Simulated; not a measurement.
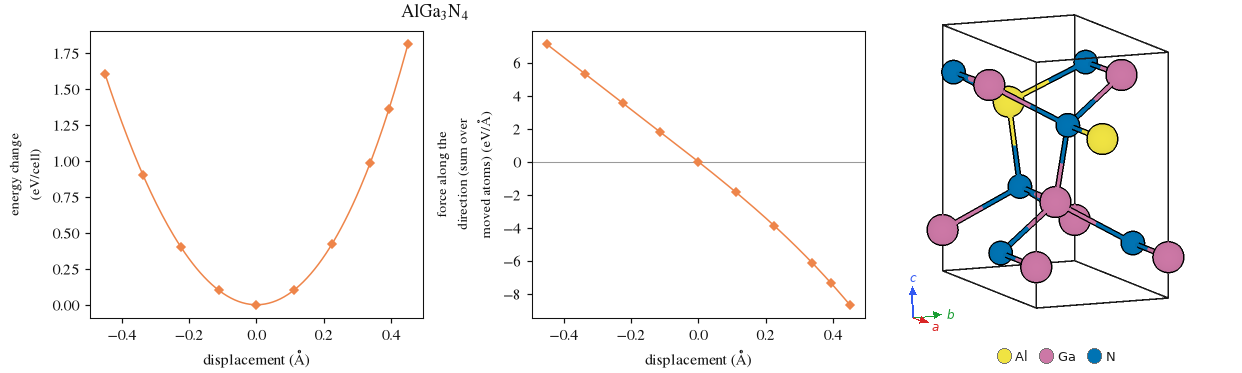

Caption: Energy change and force along the direction (sum over moved atoms) against displacement for AlGa₃N₄, space group Pm (No. 6). The cell is drawn beside the plot.

The energy rises on both sides of the starting structure, which is therefore the lowest of these points. The energy change is 1.60 eV/cell at displacement −0.4500 Å and 1.81 eV/cell at 0.4500 Å; the lowest computed point is at displacement 0.0000 Å (0.00 eV/cell), and no other minimum shows. The force along the direction (sum over moved atoms) falls from 7.1 eV/Å at displacement −0.4500 Å to −8.7 eV/Å at 0.4500 Å, and changes sign near 0.00 Å. The harmonic force constant k (E = k x²/2 near the start) is 16.2 eV/Å².

Method: one atom of a crystal moved along a line, all else fixed, by plane-wave density functional theory with PAW datasets, free energies less that of the undisturbed cell; scalar-relativistic. Level: r2SCAN, no spin polarisation.

wave cutoff 500 eV; k mesh 6×8×4; occupations Gaussian; smearing width 0.05 eV; k shift (0, 0, 0) (mesh steps); start relaxed; moved atom 4; direction (0.7071, −0.7071, 0) (Cartesian unit vector).

Structure:
```xyz
8
Lattice="5.1389 0.0000 0.0000 0.0000 3.1634 0.0000 -0.0037 0.0000 5.4770" Properties=species:S:1:pos:R:3 pbc="T T T"
Al    0.0005    1.5817    3.6548
Ga    2.5640    1.5817    1.8351
Ga    2.5625    0.0000    4.5539
Ga    5.1376    0.0000    0.9102
N     0.6124    1.5817    1.8655
N     0.5999    0.0000    4.5236
N     3.1867    0.0000    0.9103
N     3.2440    1.5817    3.6546
```

Time and hardware: 10 of the runs behind this (r2SCAN single point; inputs of 8 atoms) took 6.6 to 36 s of wall time each (median 27 s), on 2 threads of AMD EPYC 9R45 (Zen 5) or virtual AMD Turin (Zen 5). Launch command: `dft run input.yaml --threads 2 --pin off --max-ram 5120MiB --backend cpu --events-out ev --progress --plain --runs-dir out`. The hosts were shared, so the times are rough. The program was a development build.
